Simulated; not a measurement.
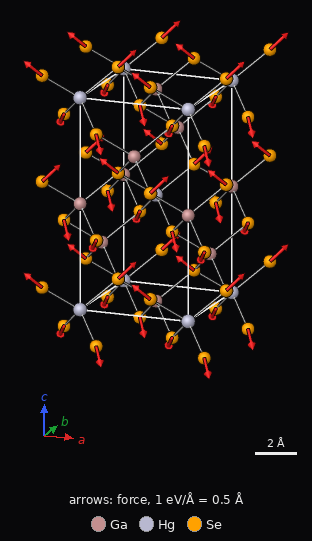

Starting geometry of solid Ga₂HgSe₄ (set up in I-4) (coarse preliminary run) with the computed forces as red arrows. The picture is a ball-and-stick view of the conventional cell (2 times the calculation's cell), seen slightly off an axis. Lengths and directions refer to the drawn axes.

Theory: DFT PBE, scalar-relativistic, plane waves, PAW. Set-up: plane-wave cutoff 420 eV; k-point mesh 6 × 6 × 6; occupations gaussian; smearing width 0.1 eV; no spin polarisation; cell and atoms relaxed; force threshold 0.05 eV/Å; at most 80 steps.

Q: What follows when this structure is relaxed?

A: It isn't relaxed: the largest force vector, on Se atoms, is 2.62 eV/Å. The atoms end up moving mostly along the starting forces (cosine between the two patterns 0.99). The energy falls by 182 meV per atom in 2 accepted moves (3 points after the start). Largest force component: 1.7 eV/Å at the start, 0.043 eV/Å at the end. The pressure goes from 8.54 to 0.15 GPa. The SCF was repeated once at an unchanged geometry on a basis and grid sized afresh for the cell, which shifted the energy by 0.3 meV per atom at most. The largest moves relative to the cell, 0.21 Å, are those of Se atoms. Hg and Ga stay in place. Cell: a = b 5.715 → 5.851 Å (+2.4 %), c 10.780 → 11.048 Å (+2.5 %). Volume +7.4 %. Near-neighbour distances that change, for instance: Hg–Se 2.429 → 2.692 Å, Ga–Se 2.429 → 2.460 Å. Among the angles between lasting bonds that change: Se–Ga–Se 112.6° → 103.1°, Se–Ga–Se 112.6° → 119.8°, Ga–Se–Hg 112.6° → 106.9°. The space group stays I-4 (No. 82).

A run of the PBE cell relaxation behind this (7 atoms in its input) took 55 s (wall time) on 2 threads of Intel Xeon 6975P-C (Granite Rapids), with a peak memory of 0.77 GiB. Launch command: `dft run input.yaml --threads 2 --pin off --max-ram 5120MiB --backend cpu --events-out ev --progress --plain --runs-dir out`. The host was shared, so the time is rough. The program was a development build.
